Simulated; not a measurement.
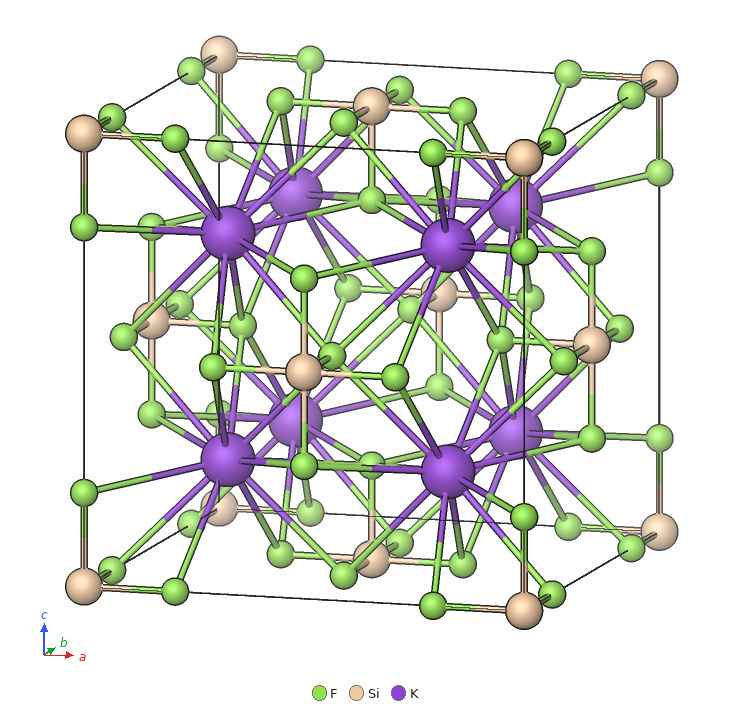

Shown here is a ball-and-stick view of the crystal, taken slightly off an axis. The frame is the conventional unit cell; atoms at its boundary are shown with their periodic copies. Cell: a = 8.11 Å, b = 8.11 Å, c = 8.11 Å, α = 90.00°, β = 90.00°, γ = 90.00°.

The structure is a measured structure from the Crystallography Open Database, scaled to 99.2 % of the listed volume; no relaxation was done. It was run through an electronic-structure code as a DFT input.

What can be read from this drawing?

Formula: K₂SiF₆. Symmetry: Fm-3m (No. 225), face-centred cubic lattice. Content of the cell: 8 K, 4 Si, 24 F (Z = 4). The coordination shell of F holds four K and one Si in a distorted square pyramidal arrangement (about 2.9 Å to K, 1.7 Å to Si). About every Si there are six F in an octahedral arrangement at about 1.7 Å. Each K atom is coordinated by twelve F at about 2.9 Å. With all bonds counted the structure is a three-dimensional framework. Leaving out the bonds to K, what remains is separate SiF6 groups.

Electronic-structure method: unnamed code, DFT, PAW plane waves, r2SCAN. Parameters: plane-wave cutoff 500 eV, k-points about 0.22 Å⁻¹ apart, Fermi-Dirac smearing of 0.017 eV, no spin polarisation.

What is the band gap, if any?

An insulator at this level, with a gap of 8.47 eV on the k-mesh.

State the Bader charges by element.

K +0.92 e; Si +3.42 e; F -0.88 e.

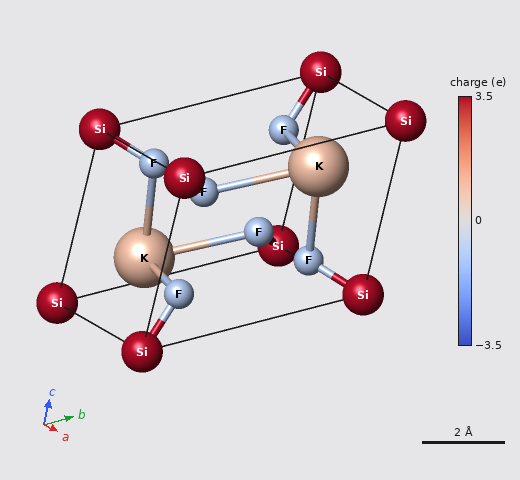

The atoms coloured by those charges. The run's cell of 9 atoms is drawn, so axes and origin can differ from the first picture.

Is the structure in equilibrium?

No. The largest force is 0.60 eV/Å, on F. The pressure is 1.6 GPa, so the cell would expand.

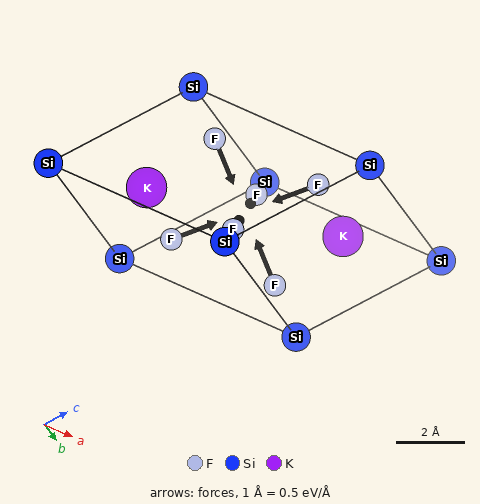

The forces as arrows. The run's cell of 9 atoms is drawn, so axes and origin can differ from the first picture.

The run behind this (9 atoms in its input) took 44 s of wall time on one thread (processor not recorded). The program was a development build.
